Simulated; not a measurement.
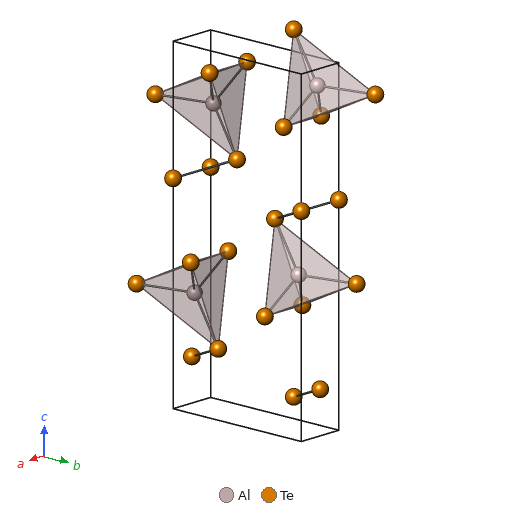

System: Al₂Te₅, space group C2/m (No. 12). The picture shows the cell.

Structure:
```xyz
14
Lattice="0.0000 4.1499 0.0000 -6.7823 2.0749 -0.0768 1.7493 0.0000 15.5644" Properties=species:S:1:pos:R:3 pbc="T T T"
Al   -4.1661    2.0749   14.3670
Al   -5.0408    4.1499    6.5849
Al    0.4518    2.0749   12.8530
Al   -0.4229    4.1499    5.0708
Te   -4.5791    2.0749    1.0079
Te   -3.7044    4.1499    8.7901
Te   -0.8845    2.0749   10.6477
Te   -1.7592    4.1499    2.8655
Te    1.0967    0.0000    9.7573
Te    0.2220    2.0749    1.9751
Te   -0.0527    4.1499   14.4846
Te   -0.9273    2.0749    6.7024
Te   -3.6616    4.1499   12.7354
Te   -4.5363    2.0749    4.9532
```

Method: rigid slide of a crystal across a plane by tilting cell vector c, one fault a cell, unrelaxed, by plane-wave density functional theory with PAW datasets, free energies less that of the undisturbed cell; scalar-relativistic. Level: PBEsol, no spin polarisation.

```json
{"setting": "wave cutoff", "value": "420 eV"}
{"setting": "k mesh", "value": "7×4×2"}
{"setting": "occupations", "value": "Gaussian"}
{"setting": "smearing width", "value": "0.05 eV"}
{"setting": "k shift", "value": "(0, 0, 0) (mesh steps)"}
{"setting": "start", "value": "relaxed"}
{"setting": "height of the cut", "value": "0 (fraction of cell vector c)"}
{"setting": "slip vector", "value": "(0, 1) (multiples of cell vectors a and b)"}
```

What does the calculation give for the fault energy and shear traction against slip? The slip takes the values 0.0000, 0.1667, 0.3333, 0.5000.

The highest fault energy among the points, a lower bound to the barrier to rigid slip along this vector, is 2080 mJ/m² at slip 0.5, half-way along the vector; no local minimum, hence no metastable fault, shows among the points. The shear traction goes from 0.00 GPa at slip 0.0000 to 3.25 GPa at 0.5000, not monotonically, with a high of 7.61 GPa at 0.1667.

```
slip (fraction of the slip vector)  fault energy (mJ/m²)  shear traction (GPa)
                            0.0000                   0.0                  0.00
                            0.1667                 706.5                  7.61
                            0.3333                1469.8                  6.88
                            0.5000                2075.8                  3.25
```

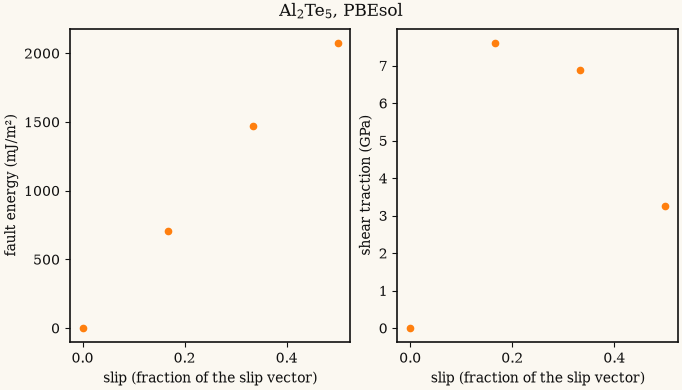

Keep in mind: gap closes along the scan on a mesh chosen for the insulator; odd k mesh can miss points on the zone edge.

Time and hardware: 4 of the runs behind this (PBEsol single point; inputs of 14 atoms) took 61 s to 2.3 min of wall time each, on 2 threads of Arm Neoverse V1. Launch command: `dft run input.yaml --threads 2 --pin off --max-ram 5120MiB --backend cpu --events-out ev --progress --plain --runs-dir out`. The hosts were shared, and the program was a development build.
